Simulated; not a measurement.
System: CaF₂, space group P4/mmm (No. 123).

Starting cell:
```
Ca F
1.0
     3.74957    0.00000    0.00000
     0.00000    3.74957    0.00000
     0.00000    0.00000    3.02289
Ca F
1 2
Direct
  0.00000 0.00000 0.50000
  0.50000 0.00000 0.00000
  0.00000 0.50000 0.00000
```

How it was computed, with an electronic-structure code: all-electron LAPW DFT, no spin polarisation; energies at scaled volumes of the given cell, shape and fractions fixed, counted from the fit's minimum, third-order Birch-Murnaghan fit. Level: PBE.

| setting | value |
| --- | --- |
| k mesh | 7×7×9 |
| occupations | Fermi–Dirac |
| smearing width | 0.05 eV |
| potentials | all electron LAPW, scalar relativistic |
| program settings | basis error eV/atom 0.001 |

Describe the result: the energy against volume. The volume takes the values 13.32, 13.60, 13.88, 14.17, 14.45, 14.73, 15.02 Å³/atom.

A third-order Birch–Murnaghan fit gives V0 = 14.13 Å³/atom, B0 = 75.1 GPa and B′ = 4.5. The energy is 12.15 meV/atom at volume 13.32 Å³/atom and 11.74 meV/atom at 15.02 Å³/atom; the lowest computed point is at volume 14.17 Å³/atom (0.03 meV/atom), and no other minimum shows.

```csv
volume (Å³/atom),energy (meV/atom)
13.32,12.15
13.60,4.94
13.88,1.02
14.17,0.03
14.45,1.66
14.73,5.64
15.02,11.74
```

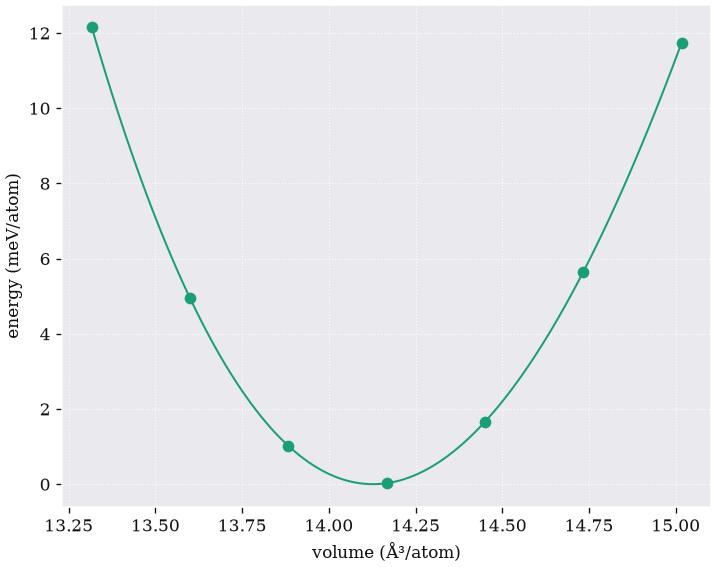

Caveats: the atomic fractions, and in a volume scan the shape, are frozen while scaling, which makes layered, chain and framework solids too stiff.

Run time: the PBE equation of state behind this (3 atoms in its input) took 47 s on 2 threads of Arm Neoverse V1. The host was shared with other jobs. The program was a development build.
